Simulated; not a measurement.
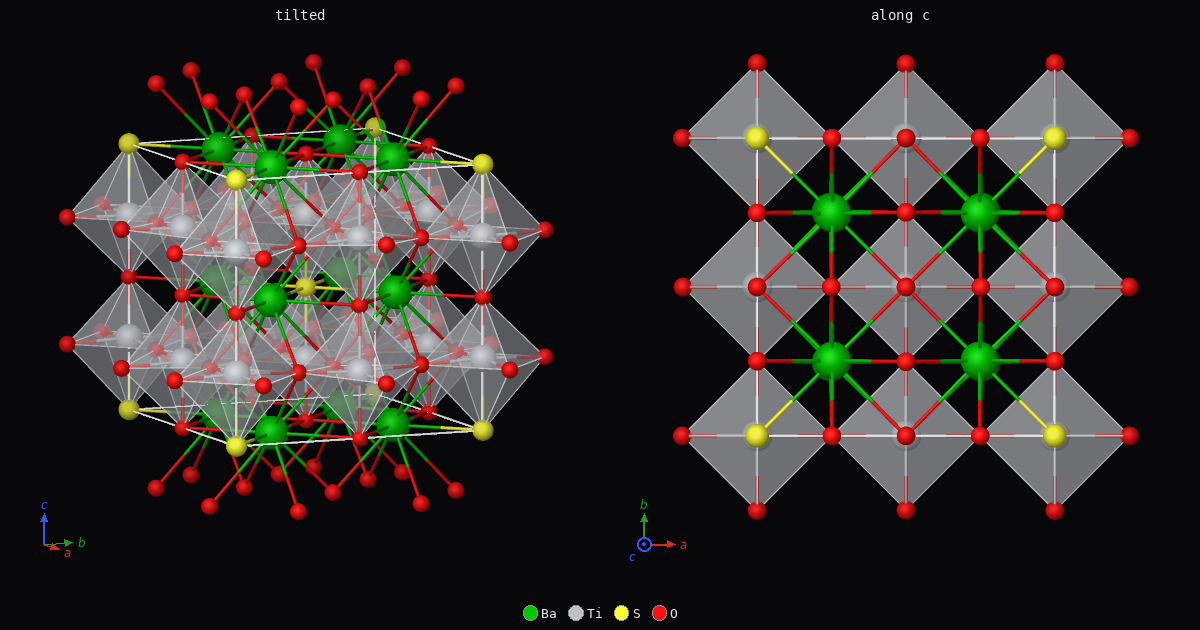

We look at a polyhedral model of the crystal slightly off an axis and along the c axis. The frame is the conventional unit cell; atoms at its boundary are shown with their periodic copies. A few atoms beyond the faces are included.

Cell parameters: a = 8.01 Å, b = 8.01 Å, c = 8.01 Å, α = 90.00°, β = 90.00°, γ = 90.00°.

The composition is Ba$_{4}$Ti$_{4}$SO$_{11}$.

Q: State the lattice type.

A: Body-centred tetragonal.

Q: To which atoms is each Ba bonded?

A: Eleven O and one S in a cuboctahedral arrangement (about 2.8 to 2.9 Å to O, 2.9 Å to S).

Q: To which atoms is each S bonded?

A: Four Ba and two Ti in a distorted octahedral arrangement (about 2.9 Å to Ba, 2.2 Å to Ti).

Q: Describe the connectivity.

A: The bonds build a three-dimensional framework.

Its origin is a structure as deposited in the Crystallography Open Database, repeated into a supercell with a point defect put in. The atoms were relaxed in a fixed cell with DFT, PBE, plane-wave PAW, scalar-relativistic.

At this level of theory the cell isn't at rest (compressed, at 12 GPa), so its distances can differ from those at equilibrium, the more so the softer the solid.

Cost: the run behind this (20 atoms in its input) took 74 s (wall time) on one thread of Intel Xeon Platinum 8488C (Sapphire Rapids), with a peak memory of 0.77 GiB. Launch command: `dft run input.yaml --threads 1 --pin off --max-ram 3072MiB --backend cpu --events-out ev --progress --plain --runs-dir out`. The host was shared, and the program was a development build.
